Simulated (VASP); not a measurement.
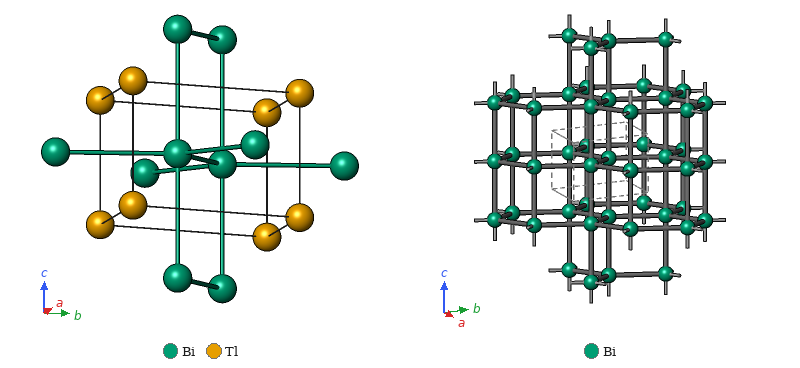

Left: the structure. Right: its underlying net. Nodes are coloured by element. Edges to nodes outside the piece are drawn as stubs.

TlBi2 (space group P6/mmm, No. 191): coordinates from a relaxation with VASP Kohn-Sham DFT of a periodic cell, RPBE with D3, VASP PAW PBE potentials, recommended (VASP 6.6.1).

Bonds are taken as Bi–Bi below 3.8 Å; Tl is left out of the net, as the electropositive filling of the structure; no other contact counts. Atoms with one bond or none are removed and atoms with two bonds are replaced by edges, until no such atom is left.

The result is a uninodal 5-connected, three-periodic net: Bi is a 5-connected node. It is the bnn net, known from eclipsed honeycomb layers linked along c. It is a single net, without interpenetration.

| node | links | point symbol | coordination sequence |
| --- | --- | --- | --- |
| Bi | 5 | 4⁶·6⁴ | 5 14 29 50 77 110 149 194 |

The RPBE+D3 cell relaxation behind this (3 atoms in its input) needed 2.5 min of wall time on one MPI rank of Intel Xeon 6975P-C (Granite Rapids). Command: `mpirun -np 1 vasp_std > vasp.out`. The host was shared with other jobs.
